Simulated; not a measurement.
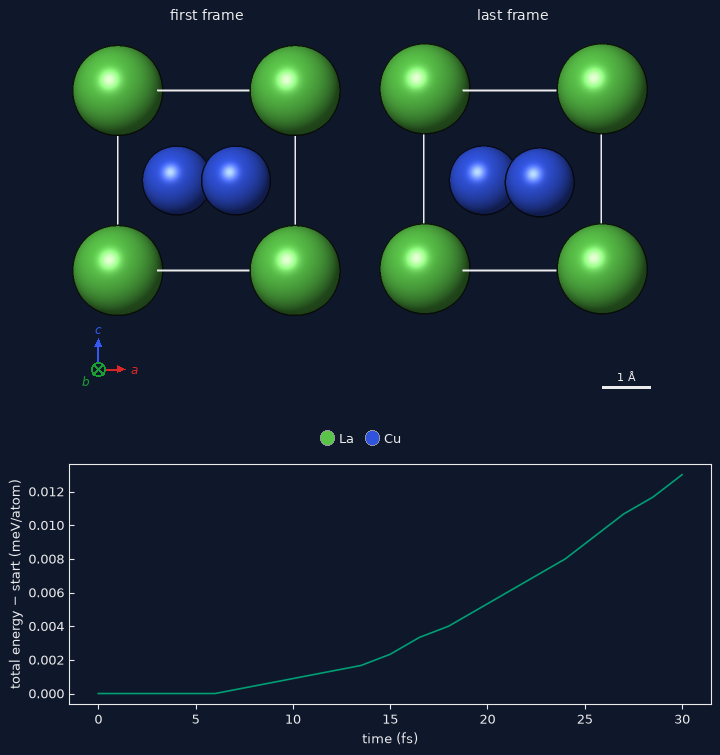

Molecular dynamics of a 3-atom cell of LaCu₂ (set up in P6/mmm), 30 fs long. The picture is a spheres-only view of the simulation cell, seen along the b axis.

Theory: DFT, r2SCAN, all-electron LAPW, scalar-relativistic. Set-up: plane-wave cutoff 331 eV; k-point mesh 5 × 5 × 5; Fermi-Dirac smearing 0.08 eV; constant energy (NVE); velocities drawn for 500 K; time step 1.5 fs.

> How well is the energy conserved, and can the run be trusted?

The total energy stays between 0 and 0.013 meV per atom of its start. A straight-line fit has a slope that amounts to +0.013 meV per atom over 30 fs (under 0.1 % of the mean kinetic energy), and the ripple about it is under 0.1 % of the kinetic energy's fluctuation. With a drift under 2 % and a ripple under 7 %, the integration is accurate. The mean temperature in the second half is 312 K (standard deviation 65 K). The potential energy is still drifting at the end, so the run hasn't reached equilibrium. The potential energy in the second half lies on average 16.2 meV per atom above the first frame. The mean pressure there is −0.3 GPa.

Run time: the run behind this (3 atoms in its input) needed 7.4 min of wall time on 2 threads of Intel Xeon 6975P-C (Granite Rapids). Command: `dft run input.yaml --threads 2 --pin off --max-ram 6144MiB --backend cpu --events-out ev --progress --plain --runs-dir out`. The host was shared, and the program was a development build.
